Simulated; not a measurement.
Nudged elastic band of Al8Ru8H (part 1 of 2)

Al8Ru8H (defect cell, 17 atoms in the cell), computed with DFT PBEsol, scalar-relativistic, plane waves, PAW, no spin polarisation.

The structure derives from a Materials Project entry. It belongs to a series of runs on one base structure; here: climbing-image band for the jump of H by 0.85 A. Figures and captions count atoms from 1; the log counts them from 0 in places.

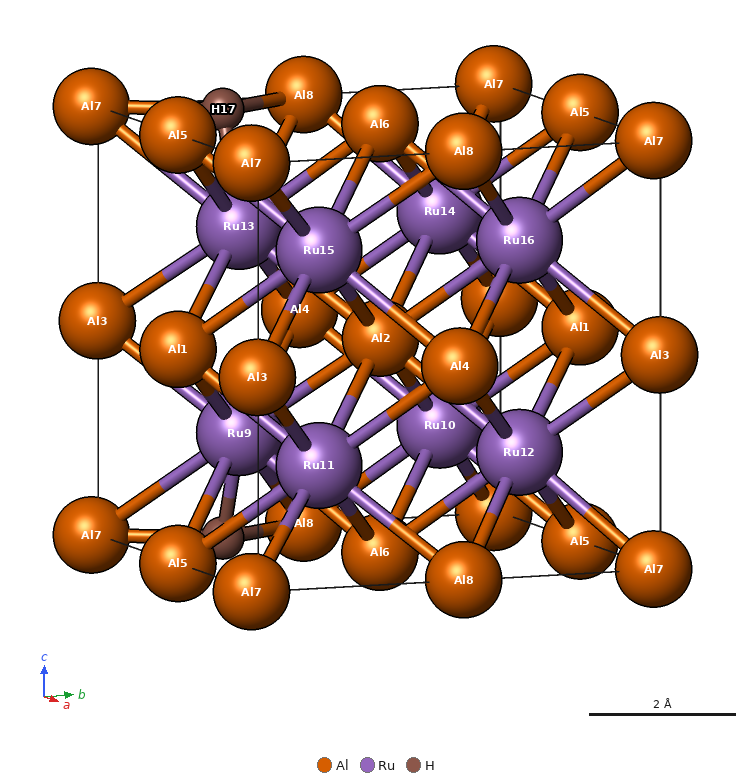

**Figure 1.** The input geometry (ball-and-stick view of the cell of the calculation, seen slightly off an axis; atoms are numbered from 1 in the order of the input). An atom can appear more than once, as a periodic image.

Key numbers

| quantity | value |
| --- | --- |
| outcome | converged |
| highest image above the start | 0.055 eV |
| highest image above the end | 0.055 eV |
| electrons treated | 153 |
| hardware | 4 threads of Intel Xeon (Granite Rapids), 32 GiB of memory available, shared host |
| wall time | 3 min (CPU time 8.3 min) |
| peak memory | 2.7 GiB |

Whether the highest image is a saddle point, and of what order, was not checked.

The input
```yaml
crystal:
  lattice:
    - [0.0, 5.9526289091, 0.0]
    - [0.0, 0.0, 5.9526289091]
    - [5.9526289091, 0.0, 0.0]
  atoms:
    - { symbol: Al, position: [0.5024178673, -0.0017366457, 0.500001677] }
    - { symbol: Al, position: [0.5024179567, 0.5017361195, 0.5000021459] }
    - { symbol: Al, position: [-0.0022950479, -0.0014704684, 0.4999977074] }
    - { symbol: Al, position: [-0.0022959725, 0.5014709495, 0.4999982232] }
    - { symbol: Al, position: [0.5003243454, -0.0012333918, -6.564e-07] }
    - { symbol: Al, position: [0.5003250724, 0.5012336715, -1.1267e-06] }
    - { symbol: Al, position: [-0.0084139207, -0.0138231134, 1.1134e-06] }
    - { symbol: Al, position: [-0.0084135557, 0.5138222859, 6.564e-07] }
    - { symbol: Ru, position: [0.2528577617, 0.2500004409, 0.2593721352] }
    - { symbol: Ru, position: [0.2496756546, 0.749999587, 0.2501199341] }
    - { symbol: Ru, position: [0.7508738683, 0.2500000172, 0.2486365737] }
    - { symbol: Ru, position: [0.7467426065, 0.7499999873, 0.2525332305] }
    - { symbol: Ru, position: [0.2528559679, 0.2499998872, 0.7406277775] }
    - { symbol: Ru, position: [0.2496719558, 0.7500000127, 0.7498812556] }
    - { symbol: Ru, position: [0.7508750424, 0.2499996822, 0.7513653812] }
    - { symbol: Ru, position: [0.7467423879, 0.7500003017, 0.7474665579] }
    - { symbol: H, position: [0.1490721523, 0.2499991692, 4.878e-07] }
basis:
  ecutwfc: 420
  xc_grid: 2
kpoints:
  mp_grid: { grid: [4, 4, 4], shift: [0.5, 0.5, 0.5] }
hamiltonian:
  xc: pbesol
scf:
  occupations: { method: gaussian, width: 0.1 }
output:
  forces: true
neb:
  images: 5
  f_tol: 0.05
  max_iterations: 70
  order_check: false
  final_atoms:
    - { symbol: Al, position: [0.5014709495, -0.0022959725, 0.5000017768] }
    - { symbol: Al, position: [0.5017361195, 0.5024179567, 0.4999978541] }
    - { symbol: Al, position: [-0.0014704684, -0.0022950479, 0.5000022926] }
    - { symbol: Al, position: [-0.0017366457, 0.5024178673, 0.499998323] }
    - { symbol: Al, position: [0.5138222859, -0.0084135557, -6.564e-07] }
    - { symbol: Al, position: [0.5012336715, 0.5003250724, 1.1267e-06] }
    - { symbol: Al, position: [-0.0138231134, -0.0084139207, -1.1134e-06] }
    - { symbol: Al, position: [-0.0012333918, 0.5003243454, 6.564e-07] }
    - { symbol: Ru, position: [0.2499998872, 0.2528559679, 0.2593722225] }
    - { symbol: Ru, position: [0.2499996822, 0.7508750424, 0.2486346188] }
    - { symbol: Ru, position: [0.7500000127, 0.2496719558, 0.2501187444] }
    - { symbol: Ru, position: [0.7500003017, 0.7467423879, 0.2525334421] }
    - { symbol: Ru, position: [0.2500004409, 0.2528577617, 0.7406278648] }
    - { symbol: Ru, position: [0.2500000172, 0.7508738683, 0.7513634263] }
    - { symbol: Ru, position: [0.749999587, 0.2496756546, 0.7498800659] }
    - { symbol: Ru, position: [0.7499999873, 0.7467426065, 0.7474667695] }
    - { symbol: H, position: [0.2499991692, 0.1490721523, -4.878e-07] }
```

Run as:
```bash
dft run input.yaml --threads 4 --pin off --max-ram 10240MiB --backend cpu --events-out ev --progress --plain --runs-dir out
```

What the program printed
```
Warning: neb: disabling space-group detection — the band's intermediate images generally break the endpoint symmetry, so no spatial operation reduces the k-mesh or symmetrises the density, except that a semilocal band can use its path's symmetry ahead of convergence; time reversal is kept, so that k and −k are solved as one point where they differ and the mesh holds both, and exact exchange and, on two spinor components, a DFT+U term hold to it where the run has them: on two components no moment then forms, and a state that bears one, which a typed moment (crystal.atoms[].spin; refused beside efield: under a hybrid functional) reaches, can lie lower, under hf by electronvolts; crystal.symmetry.detect: false (a key that needs symmetry detection or time reversal refuses this as the deck is read) with time_reversal: false beside it drops time reversal too
Engine: dft, x86_64-unknown-linux-gnu
Pseudopotentials: kind: paw
Pseudopotential: Al, paw, valence charge 3, recommended cutoff 420 eV (normal), Al.paw
Pseudopotential: Ru, paw, valence charge 16, recommended cutoff 420 eV (normal), Ru.paw
Pseudopotential: H, paw, valence charge 1, recommended cutoff 420 eV (normal), H.paw
Functional definition: PBEsol
  exchange = pbesol_x
  correlation = pbesol_c
parallel-image band execution: 4 concurrent image workers
NEB image 0
Crystal: 17 atoms, lattice volume = 210.924 Å³
Basis set: ecut = 420 eV, 4067 PW (Γ), exchange–correlation on 80×80×80 points (8 copies of the dense FFT grid, shifted against one another)
Bands: 94, of which v1, the nominal top of the filled ones, is band 77 counted from 1 (76 counted from 0)
Symmetry: 1 space group operations
k-points: 32 of 64 (time reversal used)
Non-local potential: Al, projectors of the file, l = 0: 2, l = 1: 2, l = 2: 1
Non-local potential: Ru, projectors of the file, l = 0: 3, l = 1: 2, l = 2: 2, l = 3: 1
Non-local potential: H, projectors of the file, l = 0: 2, l = 1: 1
PAW form: soft (Blöchl's): semilocal exchange-correlation on the pseudo side does not see the compensation charge
PAW frozen core: Al, regenerated for the run's functional, and the local potential with it (the file was generated under x = pbe(κ = 0.804, μ = 0.2195149727645171), c = pbe(β = 0.06672455060314922))
PAW frozen core: Ru, regenerated for the run's functional, and the local potential with it (the file was generated under x = pbe(κ = 0.804, μ = 0.2195149727645171), c = pbe(β = 0.06672455060314922))
PAW one-centre angular grid: Al, 110 points (default); XC on 64 Gauss nodes
PAW one-centre angular grid: Ru, 590 points (default); XC on 64 Gauss nodes
PAW one-centre angular grid: H, 110 points (default); XC on 64 Gauss nodes
Initial density: superposition of atomic densities (neutral atoms: chi_scale 0, normalization atom), corrected by the library's trained network
Initial wavefunctions: pseudopotential atomic-orbital guess
Functional: x = pbesol(κ = 0.804, μ = 0.12345679012345678), c = pbesol(β = 0.046)
SCF iter   1: F=—  HF=-50754.092477 eV  |F-HF|=—  |Δ(HF+E_count)|=         —  Δρ=7.73e-3  dr2=1.51e-1  ethr=1.77e-3  ⟨swp⟩=6.5  Hψ=11821  notcnv=0  defer=37
preconditioner: auto → Kerker (q_TF=auto, 2.586 Å⁻¹)  [metal: Δε(μ)=0.046 eV  Ē_g=6.421 eV  σ=0.100 eV  W_gap=0.26  n_scr=80 (ndim 8)  ℏωp=24.1 eV  f_vac=0.000  D(μ)=12.23/eV (n_scr^D=122)]
SCF iter   2: F=—  HF=-50754.070349 eV  |F-HF|=—  |Δ(HF+E_count)|=   2.21e-2  Δρ=3.27e-3  dr2=3.07e-2  ethr=9.85e-5  ⟨swp⟩=1.0  Hψ=3488  notcnv=0  defer=56
SCF iter   3: F=—  HF=-50754.065898 eV  |F-HF|=—  |Δ(HF+E_count)|=   4.45e-3  Δρ=5.83e-4  dr2=1.05e-3  ethr=2.00e-5  ⟨swp⟩=2.0  Hψ=3900  notcnv=0  defer=56
SCF iter   4: F=—  HF=-50754.065777 eV  |F-HF|=—  |Δ(HF+E_count)|=   1.21e-4  Δρ=1.61e-4  dr2=1.20e-4  ethr=6.85e-7  ⟨swp⟩=2.2  Hψ=4464  notcnv=0  defer=56
SCF iter   5: F=—  HF=-50754.065758 eV  |F-HF|=—  |Δ(HF+E_count)|=   1.87e-5  Δρ=3.56e-5  dr2=6.52e-6  ethr=7.83e-8  ⟨swp⟩=2.1  Hψ=4886  notcnv=0  defer=56
SCF iter   6: F=—  HF=-50754.065373 eV  |F-HF|=—  |Δ(HF+E_count)|=   3.85e-4  Δρ=1.08e-5  dr2=2.79e-7  ethr=4.26e-9  ⟨swp⟩=2.0  Hψ=4521  notcnv=0  defer=56
SCF iter   7: F=-50754.065373 eV  HF=-50754.065373 eV  |F-HF|=7.68e-9  |Δ(HF+E_count)|=   4.77e-8  Δρ=2.17e-6  dr2=1.08e-8  ethr=6.54e-11  ⟨swp⟩=4.0  Hψ=9166  notcnv=0
SCF 1 converged in 7 iterations: F = -50754.065373 eV  dr2 = 1.08e-8
  greatest PAW one-centre occupation: 0.999 electrons in one spin orbital (limit 2), on the Ru atom at site 10 (counted from 0), in its partial waves of l = 0
NSCF: frozen V_eff on 32 k-points
NEB image 6
SCF iter   1: F=—  HF=-50754.092464 eV  |F-HF|=—  |Δ(HF+E_count)|=         —  Δρ=7.73e-3  dr2=1.51e-1  ethr=1.77e-3  ⟨swp⟩=6.5  Hψ=11817  notcnv=0  defer=34
SCF iter   2: F=—  HF=-50754.070346 eV  |F-HF|=—  |Δ(HF+E_count)|=   2.21e-2  Δρ=3.27e-3  dr2=3.07e-2  ethr=9.86e-5  ⟨swp⟩=1.0  Hψ=3488  notcnv=0  defer=56
SCF iter   3: F=—  HF=-50754.065894 eV  |F-HF|=—  |Δ(HF+E_count)|=   4.45e-3  Δρ=5.83e-4  dr2=1.05e-3  ethr=2.00e-5  ⟨swp⟩=2.0  Hψ=3900  notcnv=0  defer=56
SCF iter   4: F=—  HF=-50754.065774 eV  |F-HF|=—  |Δ(HF+E_count)|=   1.20e-4  Δρ=1.60e-4  dr2=1.19e-4  ethr=6.86e-7  ⟨swp⟩=2.2  Hψ=4392  notcnv=0  defer=56
SCF iter   5: F=—  HF=-50754.065758 eV  |F-HF|=—  |Δ(HF+E_count)|=   1.52e-5  Δρ=3.55e-5  dr2=6.63e-6  ethr=7.77e-8  ⟨swp⟩=2.1  Hψ=4987  notcnv=0  defer=56
SCF iter   6: F=—  HF=-50754.065373 eV  |F-HF|=—  |Δ(HF+E_count)|=   3.85e-4  Δρ=1.10e-5  dr2=2.89e-7  ethr=4.33e-9  ⟨swp⟩=2.0  Hψ=4500  notcnv=0  defer=56
SCF iter   7: F=-50754.065373 eV  HF=-50754.065373 eV  |F-HF|=7.22e-9  |Δ(HF+E_count)|=   5.05e-8  Δρ=2.03e-6  dr2=1.01e-8  ethr=6.54e-11  ⟨swp⟩=4.0  Hψ=9138  notcnv=0
SCF 2 converged in 7 iterations: F = -50754.065373 eV  dr2 = 1.01e-8
[... from here on the iterations of each SCF are left out, up to the last one ...]
NSCF: frozen V_eff on 32 k-points
NEB end point (image 0): max|allowed force component| = 1.601e-3 eV/Å (the criterion of neb.relax_end_points is 1.000e-2)
NEB end point (image 6): max|allowed force component| = 1.601e-3 eV/Å (the criterion of neb.relax_end_points is 1.000e-2)
NEB image 1
preconditioner: auto → Kerker (q_TF=auto, 2.586 Å⁻¹)  [metal: Δε(μ)=0.042 eV  Ē_g=6.427 eV  σ=0.100 eV  W_gap=0.23  n_scr=80 (ndim 8)  ℏωp=24.1 eV  f_vac=0.000  D(μ)=12.12/eV (n_scr^D=122)]
SCF 3 converged in 7 iterations: F = -50754.039406 eV  dr2 = 1.47e-8
NEB image 2
preconditioner: auto → Kerker (q_TF=auto, 2.586 Å⁻¹)  [metal: Δε(μ)=0.050 eV  Ē_g=6.431 eV  σ=0.100 eV  W_gap=0.27  n_scr=80 (ndim 8)  ℏωp=24.1 eV  f_vac=0.000  D(μ)=12.05/eV (n_scr^D=122)]
SCF 4 converged in 7 iterations: F = -50753.997308 eV  dr2 = 2.36e-8
NEB image 3
preconditioner: auto → Kerker (q_TF=auto, 2.586 Å⁻¹)  [metal: Δε(μ)=0.052 eV  Ē_g=6.432 eV  σ=0.100 eV  W_gap=0.28  n_scr=80 (ndim 8)  ℏωp=24.1 eV  f_vac=0.000  D(μ)=12.03/eV (n_scr^D=122)]
SCF 5 converged in 7 iterations: F = -50753.978509 eV  dr2 = 1.19e-8
NEB image 4
SCF 6 converged in 7 iterations: F = -50753.997308 eV  dr2 = 2.33e-8
NEB image 5
SCF 7 converged in 7 iterations: F = -50754.039406 eV  dr2 = 1.34e-8
NEB iter   1: max|band force component| = 6.764e-1 eV/Å  barrier→ = 0.0869 eV  barrier← = 0.0869 eV  Δτ_max = 0.0300 Å  (49 SCF iters)
NEB image 1
Initial density: handed on by an earlier stage of this run
Initial wavefunctions: those handed on with the density
preconditioner: auto → Kerker (q_TF=auto, 2.586 Å⁻¹)  [metal: Δε(μ)=0.060 eV  Ē_g=6.418 eV  σ=0.100 eV  W_gap=0.33  n_scr=80 (ndim 8)  ℏωp=24.1 eV  f_vac=0.000  D(μ)=11.34/eV (n_scr^D=92)]
SCF 8 converged in 6 iterations: F = -50754.049658 eV  dr2 = 1.10e-8
NEB image 2
preconditioner: auto → Kerker (q_TF=auto, 2.586 Å⁻¹)  [metal: Δε(μ)=0.064 eV  Ē_g=6.418 eV  σ=0.100 eV  W_gap=0.35  n_scr=80 (ndim 8)  ℏωp=24.1 eV  f_vac=0.000  D(μ)=11.15/eV (n_scr^D=92)]
SCF 9 converged in 6 iterations: F = -50754.021501 eV  dr2 = 2.38e-8
NEB image 3
preconditioner: auto → Kerker (q_TF=auto, 2.586 Å⁻¹)  [metal: Δε(μ)=0.065 eV  Ē_g=6.418 eV  σ=0.100 eV  W_gap=0.35  n_scr=80 (ndim 8)  ℏωp=24.1 eV  f_vac=0.000  D(μ)=11.11/eV (n_scr^D=92)]
SCF 10 converged in 6 iterations: F = -50754.008321 eV  dr2 = 2.68e-8
NEB image 4
SCF 11 converged in 6 iterations: F = -50754.021501 eV  dr2 = 2.35e-8
NEB image 5
SCF 12 converged in 6 iterations: F = -50754.049658 eV  dr2 = 1.11e-8
NEB iter   2: max|band force component| = 1.102e-1 eV/Å  barrier→ = 0.0571 eV  barrier← = 0.0571 eV  CI = image 3  Δτ_max = 0.0127 Å  (30 SCF iters)
NEB image 1
preconditioner: auto → Kerker (q_TF=auto, 2.586 Å⁻¹)  [metal: Δε(μ)=0.057 eV  Ē_g=6.418 eV  σ=0.100 eV  W_gap=0.31  n_scr=80 (ndim 8)  ℏωp=24.1 eV  f_vac=0.000  D(μ)=11.32/eV (n_scr^D=92)]
SCF 13 converged in 6 iterations: F = -50754.050844 eV  dr2 = 3.18e-9
NEB image 2
preconditioner: auto → Kerker (q_TF=auto, 2.586 Å⁻¹)  [metal: Δε(μ)=0.059 eV  Ē_g=6.418 eV  σ=0.100 eV  W_gap=0.32  n_scr=80 (ndim 8)  ℏωp=24.1 eV  f_vac=0.000  D(μ)=11.13/eV (n_scr^D=92)]
SCF 14 converged in 6 iterations: F = -50754.023609 eV  dr2 = 4.56e-9
NEB image 3
preconditioner: auto → Kerker (q_TF=auto, 2.586 Å⁻¹)  [metal: Δε(μ)=0.061 eV  Ē_g=6.418 eV  σ=0.100 eV  W_gap=0.33  n_scr=80 (ndim 8)  ℏωp=24.1 eV  f_vac=0.000  D(μ)=11.09/eV (n_scr^D=92)]
SCF 15 converged in 6 iterations: F = -50754.010596 eV  dr2 = 4.68e-9
NEB image 4
SCF 16 converged in 6 iterations: F = -50754.023609 eV  dr2 = 4.58e-9
NEB image 5
iter 1 solved again at ethr=7.16e-7 eV; its pass at ethr=3.10e-3 eV (dr2=1.10e-3 eV) is discarded
SCF iter   1: F=—  HF=-50754.051482 eV  |F-HF|=—  |Δ(HF+E_count)|=         —  Δρ=5.59e-4  dr2=1.16e-3  ethr=7.16e-7  ⟨swp⟩=2.0  Hψ=10118  notcnv=0
SCF iter   2: F=—  HF=-50754.051320 eV  |F-HF|=—  |Δ(HF+E_count)|=   1.62e-4  Δρ=3.22e-4  dr2=4.23e-4  ethr=7.16e-7  ⟨swp⟩=1.0  Hψ=3008  notcnv=0
SCF iter   3: F=—  HF=-50754.051226 eV  |F-HF|=—  |Δ(HF+E_count)|=   9.40e-5  Δρ=4.68e-5  dr2=4.54e-6  ethr=2.77e-7  ⟨swp⟩=2.0  Hψ=4428  notcnv=0
SCF iter   4: F=—  HF=-50754.050844 eV  |F-HF|=—  |Δ(HF+E_count)|=   3.82e-4  Δρ=1.21e-5  dr2=7.02e-7  ethr=2.97e-9  ⟨swp⟩=2.0  Hψ=5044  notcnv=0
iter 5 did not close the SCF: its close was put off for the readings that it lacked (scf_convergence_deferred on its scf_iter line)
SCF iter   5: F=-50754.050844 eV  HF=-50754.050844 eV  |F-HF|=5.33e-8  |Δ(HF+E_count)|=   1.07e-7  Δρ=3.73e-6  dr2=6.32e-8  ethr=4.59e-10  ⟨swp⟩=2.2  Hψ=4310  notcnv=0
SCF iter   6: F=-50754.050844 eV  HF=-50754.050844 eV  |F-HF|=2.08e-9  |Δ(HF+E_count)|=   1.06e-8  Δρ=1.37e-6  dr2=3.17e-9  ethr=4.13e-11  ⟨swp⟩=1.3  Hψ=8605  notcnv=0
SCF 17 converged in 6 iterations: F = -50754.050844 eV  dr2 = 3.17e-9
NEB image 1
NSCF: frozen V_eff on 32 k-points
NEB image 2
NSCF: frozen V_eff on 32 k-points
NEB image 4
NSCF: frozen V_eff on 32 k-points
NEB image 5
NSCF: frozen V_eff on 32 k-points
NEB image 3
NSCF: frozen V_eff on 32 k-points
the band table was solved once a step of the walk had ended and its energy, with any forces and stress, was formed, with the checks that follow a solve (11413 applications of the Hamiltonian). They found nothing against the state; the energy, forces and stress were not computed again (output.eigenvalues in the input reference)
NEB iter   3: max|band force component| = 1.317e-2 eV/Å  barrier→ = 0.0548 eV  barrier← = 0.0548 eV  CI = image 3  Δτ_max = 0.0000 Å  (30 SCF iters)
```

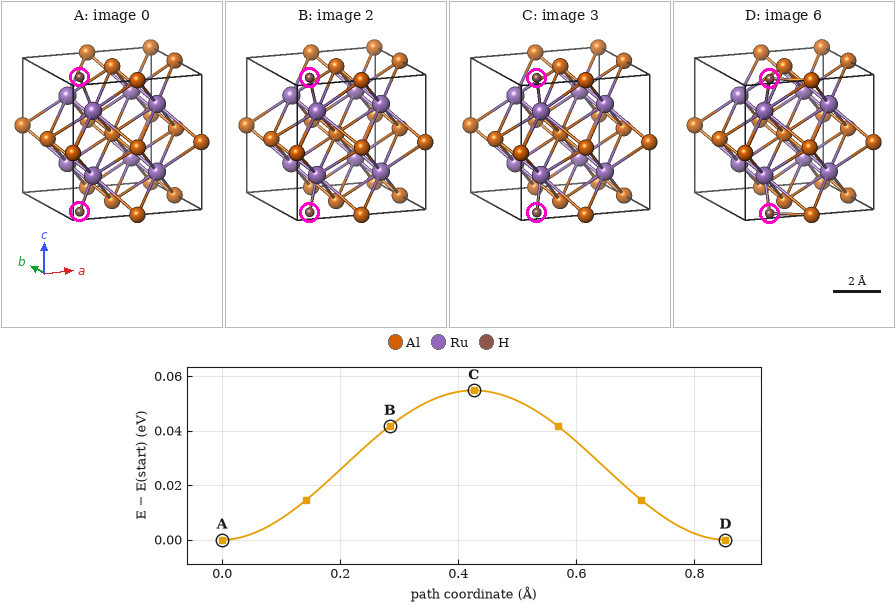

**Figure 2.** Images of the last band (counted from 0; ball-and-stick, simulation cell, seen slightly off an axis), with the moving atom and its periodic copies ringed, above the energy along the path; the line is a cubic interpolation that uses the forces. The highest image is number 3, 0.055 eV above the start and 0.055 eV above the end (the climbing image); start and end have the same energy. The path is 0.85 Å long, and H17 moves most (0.85 Å). The band converged in 3 iterations.

```
SCF converged after 6 iterations
Free energy (F): -50754.010596 eV
Harris-Foulkes:  -50754.010596 eV  (|F-HF|=3.04e-9)
Internal energy: -50753.955256 eV  (E = F + TS)
E sigma→0 (E₀):  -50753.982926 eV
Entropy (-TS):   -0.055340 eV (-3.255 meV/atom)
Fermi energy:    16.536889 eV
--- Per-component energies (eV) ---
  E_band       = -910.941979
  E_kinetic    = 4374.366029
  E_local      = -14280.838653  (includes V_loc(G=0)·N_el)
  E_nonlocal   = 2855.514979
  E_hartree    = 5072.541113
  E_xc         = -1860.782024
  E_vxc        = -2181.553448  (∫ρ·V_xc dr)
  E_paw        = -30844.641732  (= ΣΔE_a)
  E_vpaw       = -1823.509110  (= ΣTr[D̂ρ^β])
  E_aug_tail   = -0.002882  (compensation charges beyond the density's cutoff)
  E_ewald      = -16072.291567
  E_core_change = 2.179480  (= ΣΔE_core)
  E_smearing   = -0.055340  (= −TS)
  E_closure    = 0.000000  (closes the sum)
  Σ components = -50754.010596   (vs F -50754.010596, Δ=0.00e0)
--- Forces (eV/Å), atoms counted from 1 ---
  atom   1  Al    -0.00000580     0.00382606    -0.00724333
  atom   2  Al    -0.00000003     0.00013371     0.00013403
  atom   3  Al    -0.00000003    -0.00083744    -0.00083777
  atom   4  Al     0.00000575    -0.00724304     0.00382643
  atom   5  Al     0.00000448    -0.00954880     0.00512244
  atom   6  Al     0.00000004     0.00100330     0.00100365
  atom   7  Al     0.00000005    -0.00858015    -0.00858046
  atom   8  Al    -0.00000439     0.00512280    -0.00954845
  atom   9  Ru    -0.01316664     0.00213879     0.00214865
  atom  10  Ru     0.00761071     0.00156504    -0.00130392
  atom  11  Ru     0.00761086    -0.00130173     0.00156128
  atom  12  Ru    -0.00545601     0.00138561     0.00138632
  atom  13  Ru     0.01316657     0.00214864     0.00213868
  atom  14  Ru    -0.00761086     0.00156129    -0.00130180
  atom  15  Ru    -0.00761066    -0.00130385     0.00156496
  atom  16  Ru     0.00545599     0.00138627     0.00138565
  atom  17  H      0.00000001     0.00854490     0.00854496
  max |Σ_I F_I| component: 1.41e-6 eV/Å
--- Band table (eV; the first three rows and the last of 32) ---
```
